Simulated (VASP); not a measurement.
The compound is InP (space group P6_3mc, No. 186), taken as a cell listed in the Materials Project, as set up for an electronic-structure calculation.

```cif
data_structure
_symmetry_space_group_name_H-M 'P6_3mc'
_symmetry_Int_Tables_number 186
_cell_length_a 4.1681
_cell_length_b 4.1681
_cell_length_c 6.8400
_cell_angle_alpha 90.000
_cell_angle_beta 90.000
_cell_angle_gamma 120.000
_cell_volume 102.91
loop_
_atom_site_label
_atom_site_type_symbol
_atom_site_symmetry_multiplicity
_atom_site_Wyckoff_symbol
_atom_site_fract_x
_atom_site_fract_y
_atom_site_fract_z
_atom_site_occupancy
In1 In 2 b 0.33333 0.66667 0.00020 1
P1 P 2 b 0.33333 0.66667 0.37480 1
```

Describe the stacking along c, with columns A (0, 0), B (1/3, 2/3), C (2/3, 1/3) of the hexagonal mesh.

In(B) – P(B) – In(C) – P(C) (four layers in 6.84 Å).

P layers alone: BC, the hexagonal close-packed type.

In: two tetrahedral sites, counted in one hexagonal cell.

Polytype symbol 2H, the symbol of a tetrahedral polytype (number of double layers in the repeat and lattice).

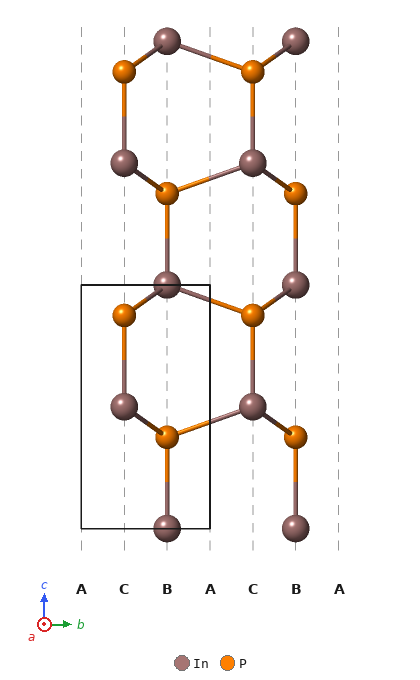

Projection along an edge of the hexagonal mesh, stacking direction c upwards. The dashed lines mark the three columns A (0, 0), B (1/3, 2/3) and C (2/3, 1/3). The sequence starts with the first layer at or above the cell's origin.

The PBEsol single point behind this (4 atoms in its input) took 77 s on one MPI rank of Intel Xeon Platinum 8375C (Ice Lake). The command was `mpirun -np 1 vasp_std > vasp.out`. The host was shared with other jobs.
